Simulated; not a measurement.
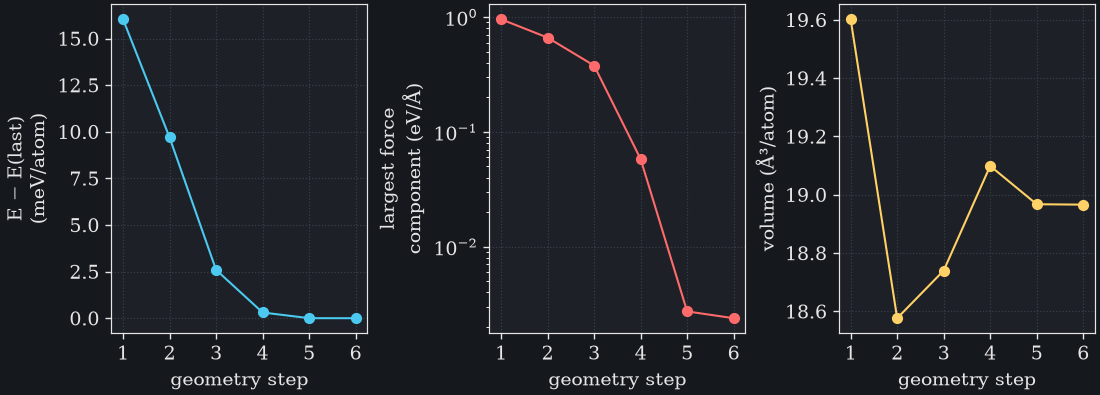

History of a geometry optimisation. Sr2ZnN2 (I4/mmm, 5 atoms in the cell); the program, DFT, PAW plane waves, r2SCAN; cutoff 500 eV, 5×5×5 k-mesh, Fermi–Dirac smearing of 0.0122 eV. Atoms and cell relax. A closing SCF on a freshly chosen basis isn't drawn.

The optimisation met its thresholds at geometry 6, counting the start as the first. The energy fell by about 16 meV/atom from the first step to the last. The largest force component goes from about 0.96 eV/Å at the start to 2.4 × 10⁻³ eV/Å at the end. The volume shrinks from 19.60 to 18.97 Å³ per atom (−3.2 %), overshooting to 18.58 at step 2.

Cost: the run behind this (5 atoms in its input) took 53 s (wall time) on one thread of Intel Xeon Platinum 8488C (Sapphire Rapids). The host was shared, so the time is rough. The program was a development build.
